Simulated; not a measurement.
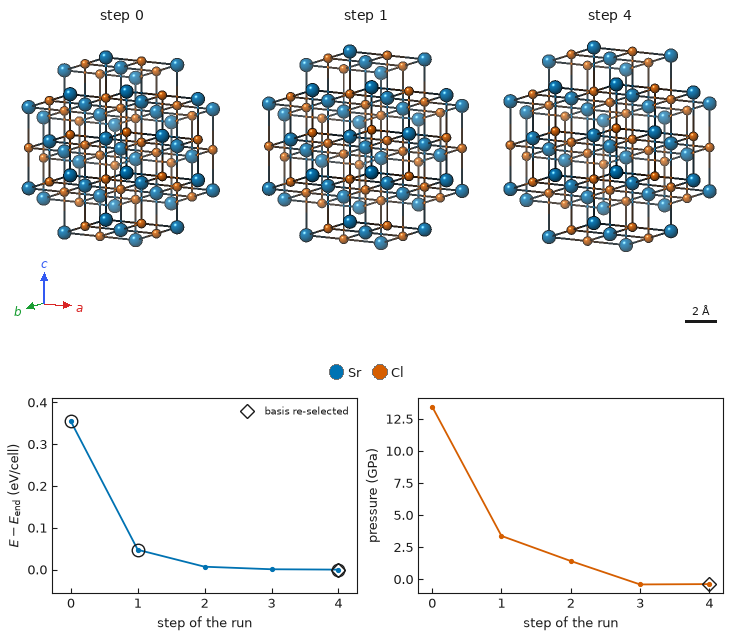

Frames of a relaxation of solid SrCl (a generated structure, set up in Fm-3m) (coarse preliminary run), marked on the history of the run. Style: ball-and-stick. Shown: the conventional cell (4 times the calculation's cell), from a free direction. Lengths and directions refer to the drawn axes.

Case: S → Cl, Y → Sr on all its sites, cell and atoms relaxed.

These are results of DFT PBEsol, scalar-relativistic, plane waves, PAW, not measurements.

Input
```yaml
crystal:
  lattice:
    - [0.0, 2.7428336831, 2.7428336831]
    - [2.7428336831, 0.0, 2.7428336831]
    - [2.7428336831, 2.7428336831, 0.0]
  atoms:
    - { symbol: Sr, position: [0.5, 0.5, 0.5] }
    - { symbol: Cl, position: [0.0, 0.0, 0.0] }
basis:
  ecutwfc: 420
kpoints:
  mp_grid: { grid: [6, 6, 6] }
hamiltonian:
  xc: pbesol
scf:
  occupations: { method: gaussian, width: 0.1 }
output:
  forces: true
  stress: true
  eigenvalues: true
relax:
  adjacent_minimum: "off"
  f_tol: 0.05
  max_steps: 60
  cell: { stress_tol: 0.5 }
```

Launched with:
```bash
dft run input.yaml --threads 1 --pin off --max-ram 2560MiB --backend cpu --events-out ev --progress --plain --runs-dir out
```

Describe the path.

Over 3 accepted moves (4 points after the start) the energy falls by 0.355 eV per cell of the calculation. All forces vanish by symmetry, so only the cell relaxes. The pressure goes from 13.45 to −0.38 GPa. The SCF was repeated once at an unchanged geometry on a basis and grid sized afresh for the cell, which shifted the energy by 0.9 meV per cell of the calculation at most. The atoms keep their places relative to the cell (all moves are under 0.005 Å). The volume changes by +26.6 %, with a = b = c 5.486 → 5.934 Å (+8.2 %). Near-neighbour distances that change, for instance: Sr1–Cl2 2.743 → 2.967 Å. The space group stays Fm-3m (No. 225). Energy changes below include the shifts from bases selected anew. From step 0 to 1: volume +15.3 %, energy −0.307 eV per cell of the calculation. From step 1 to 4: volume +9.7 %, energy −47.5 meV per cell of the calculation.

Time and hardware: the PBEsol cell relaxation behind this (2 atoms in its input) took 4.3 s (wall time) on one thread of Arm Neoverse V1, with a peak memory of 0.29 GiB. The host was shared, and the program was a development build.
